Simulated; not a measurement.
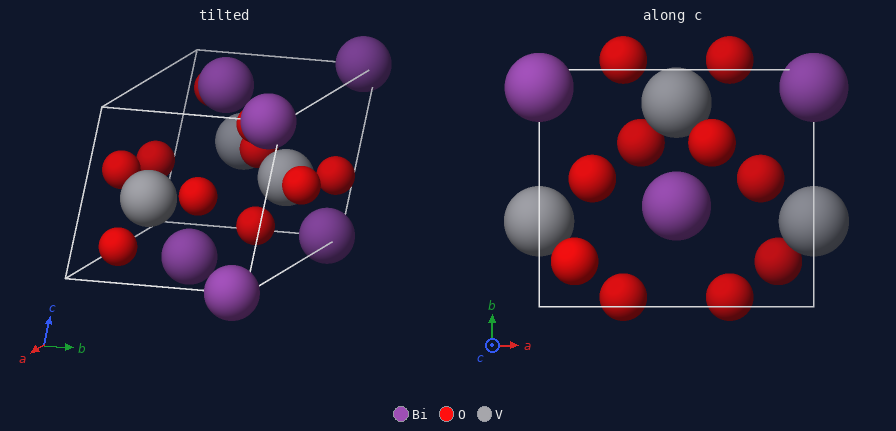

View slightly off an axis and along the c axis, drawn as a spheres-only model. The wireframe shows the conventional unit cell.

VBiO$_{4}$, space group C2 (No. 5), a = 7.61 Å, b = 5.45 Å, c = 5.24 Å, α = 90.00°, β = 123.97°, γ = 90.00°.

Run with an electronic-structure code, DFT PBEsol, scalar-relativistic, plane waves, PAW and these settings: 420 eV cutoff, k-points about 0.19 Å⁻¹ apart, Gaussian smearing of 0.05 eV, no spin polarisation.

> What is the electronic character?

A semiconductor at this level, with a gap of 2.81 eV on the k-mesh (the true edges may lie between mesh points, so the gap can be somewhat smaller).

The cell started as a structure listed in the Materials Project. Atoms and cell were optimised with the program, DFT PBEsol, scalar-relativistic, plane waves, PAW.

The PBEsol cell relaxation behind this (6 atoms in its input) took 19 s of wall time on 8 threads of Arm Neoverse V2, with a peak memory of 0.91 GiB. The host was shared with other jobs. The program was a development build.
